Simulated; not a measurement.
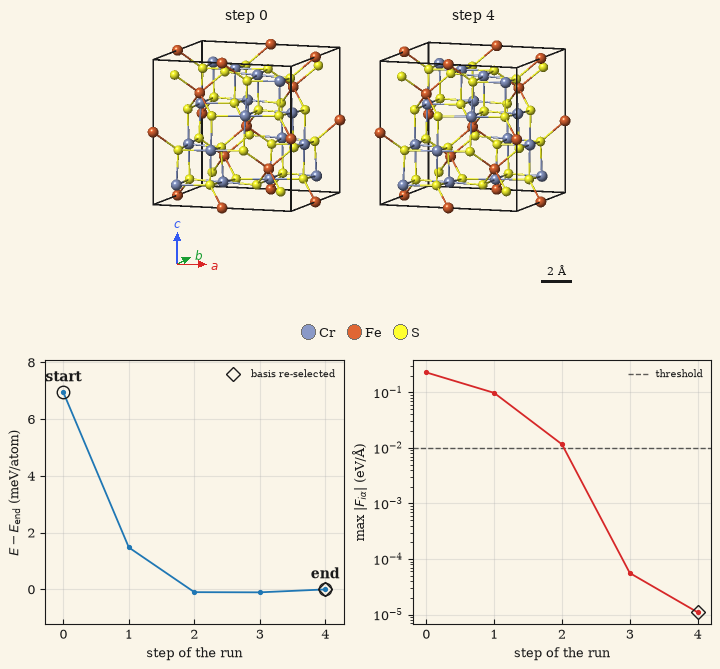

First and last geometry of a relaxation of a crystal of Cr₂FeS₄ (built on the database type), with the history of the run. Style: ball-and-stick. Shown: the conventional cell (4 times the calculation's cell), slightly off an axis. Lengths and directions refer to the drawn axes.

Case: structure reported for this formula (Fd-3m, No. 227).

The calculation used an electronic-structure code, DFT PBE, scalar-relativistic, plane waves, PAW.

Input
```yaml
crystal:
  lattice:
    - [0.0, 4.9975, 4.9975]
    - [4.9975, 0.0, 4.9975]
    - [4.9975, 4.9975, 0.0]
  atoms:
    - { symbol: Cr, position: [0.125, 0.125, 0.125], spin: 3.02 }
    - { symbol: Cr, position: [0.625, 0.125, 0.125], spin: 3.02 }
    - { symbol: Cr, position: [0.125, 0.125, 0.625], spin: 3.02 }
    - { symbol: Cr, position: [0.125, 0.625, 0.125], spin: 3.02 }
    - { symbol: Fe, position: [0.5, 0.5, 0.5], spin: 3.41 }
    - { symbol: Fe, position: [0.75, 0.75, 0.75], spin: 3.41 }
    - { symbol: S, position: [0.885, 0.885, 0.885] }
    - { symbol: S, position: [0.905, 0.365, 0.365] }
    - { symbol: S, position: [0.885, 0.885, 0.345] }
    - { symbol: S, position: [0.365, 0.905, 0.365] }
    - { symbol: S, position: [0.345, 0.885, 0.885] }
    - { symbol: S, position: [0.365, 0.365, 0.365] }
    - { symbol: S, position: [0.885, 0.345, 0.885] }
    - { symbol: S, position: [0.365, 0.365, 0.905] }
basis:
  ecutwfc: 420
kpoints:
  mp_grid: { grid: [8, 8, 8] }
hamiltonian:
  xc: pbe
scf:
  occupations: { method: gaussian, width: 0.1 }
output:
  forces: true
  stress: true
  eigenvalues: true
  populations: true
magnetization:
  spin_polarized: true
relax:
  adjacent_minimum: "off"
  f_tol: 0.01
  max_steps: 80
  cell: { stress_tol: 0.05 }
```

Launched with:
```bash
dft run input.yaml --threads 1 --pin off --max-ram 2560MiB --backend cpu --events-out ev --progress --plain --runs-dir out
```

Did the run converge, and what did it change?

Answer. It converged. After 3 accepted moves (4 points after the start) the energy has fallen by 6.9 meV per atom. The largest force component goes from 0.23 to under 0.0001 eV/Å. Pressure: −1.68 GPa at the start and −0.01 GPa at the end. The SCF was repeated once at an unchanged geometry on a basis and grid sized afresh for the cell, which shifted the energy by 0.1 meV per atom at most. The largest moves relative to the cell, 0.035 Å, are those of 8 atoms (S7, S8, S9, S10 and others). S7 goes along [−1 −1 −1]. Cr and Fe stay in place. The drawn cell changes as follows: a = b = c 9.995 → 9.898 Å (−1.0 %); the volume changes by −2.9 %. Near-neighbour distances that change, for instance: Fe5–S10 2.337 → 2.279 Å, Cr1–S10 2.403 → 2.398 Å. The space group stays Fd-3m (No. 227). The program noted that the starting moments weren't kept.

```csv
step,"E − E(0), meV/atom","largest force component, eV/Å","pressure, GPa","volume, Å³/atom",note
0,0.00,0.2285,-1.68,17.830,
1,-5.47,0.0979,-0.94,17.573,
2,-7.04,0.0116,0.01,17.306,
3,-7.05,0.0001,0.00,17.315,
4,-6.95,0.0000,-0.01,17.315,"same geometry, new basis"
```

Run time: the PBE cell relaxation behind this (14 atoms in its input) needed 16 min (wall time) on one thread of Arm Neoverse V1, with a peak memory of 1.6 GiB. The host was shared, and the program was a development build.
